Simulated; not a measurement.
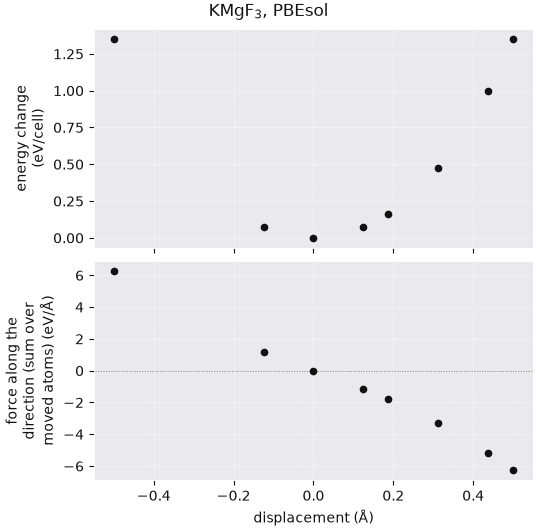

The figure shows the energy change and force along the direction (sum over moved atoms) against displacement for KMgF₃, space group Pm-3m (No. 221).

The given structure:
```yaml
crystal:
  lattice:
    - [3.98590, 0.00000, 0.00000]
    - [0.00000, 3.98590, 0.00000]
    - [0.00000, 0.00000, 3.98590]
  atoms:
    - { symbol: K, position: [0.50000, 0.50000, 0.50000] }
    - { symbol: Mg, position: [0.00000, 0.00000, 0.00000] }
    - { symbol: F, position: [0.50000, 0.00000, 0.00000] }
    - { symbol: F, position: [0.00000, 0.50000, 0.00000] }
    - { symbol: F, position: [0.00000, 0.00000, 0.50000] }
```

Computed with an electronic-structure code: all atoms of one element of a crystal moved along a line, all else fixed, by plane-wave density functional theory with PAW datasets, free energies less that of the undisturbed cell; scalar-relativistic. Level: PBEsol, no spin polarisation.

- wave cutoff: 420 eV
- k mesh: 6×6×6
- occupations: Gaussian
- smearing width: 0.05 eV
- k shift: (0, 0, 0) (mesh steps)
- start: as given
- moved element: F
- direction: (0, −0.7071, −0.7071) (Cartesian unit vector)

The points at displacement −0.375, −0.125, 0.25 and 0.5 follow from computed ones by symmetry.

The points at displacement −0.3750 Å, −0.2500 Å, 0.0625 Å, 0.2500 Å and 0.3750 Å are left out of the plot. What values does the calculation give there?

```json
{"displacement (Å)": "-0.3750", "energy change (eV/cell)": "0.71", "force along the direction (sum over moved atoms) (eV/Å)": "4.2"}
{"displacement (Å)": "-0.2500", "energy change (eV/cell)": "0.29", "force along the direction (sum over moved atoms) (eV/Å)": "2.5"}
{"displacement (Å)": "0.0625", "energy change (eV/cell)": "0.02", "force along the direction (sum over moved atoms) (eV/Å)": "-0.6"}
{"displacement (Å)": "0.2500", "energy change (eV/cell)": "0.29", "force along the direction (sum over moved atoms) (eV/Å)": "-2.5"}
{"displacement (Å)": "0.3750", "energy change (eV/cell)": "0.71", "force along the direction (sum over moved atoms) (eV/Å)": "-4.2"}
```

Keep in mind: reference crystal is not relaxed.

Run times: 9 of the runs behind this (PBEsol single point; inputs of 5 atoms) took 1.9 to 13 s of wall time each (median 7.9 s), on one thread of Arm Neoverse V1. Launch command: `dft run input.yaml --threads 1 --pin off --max-ram 2560MiB --backend cpu --events-out ev --progress --plain --runs-dir out`. The hosts were shared with other jobs. The program was a development build.
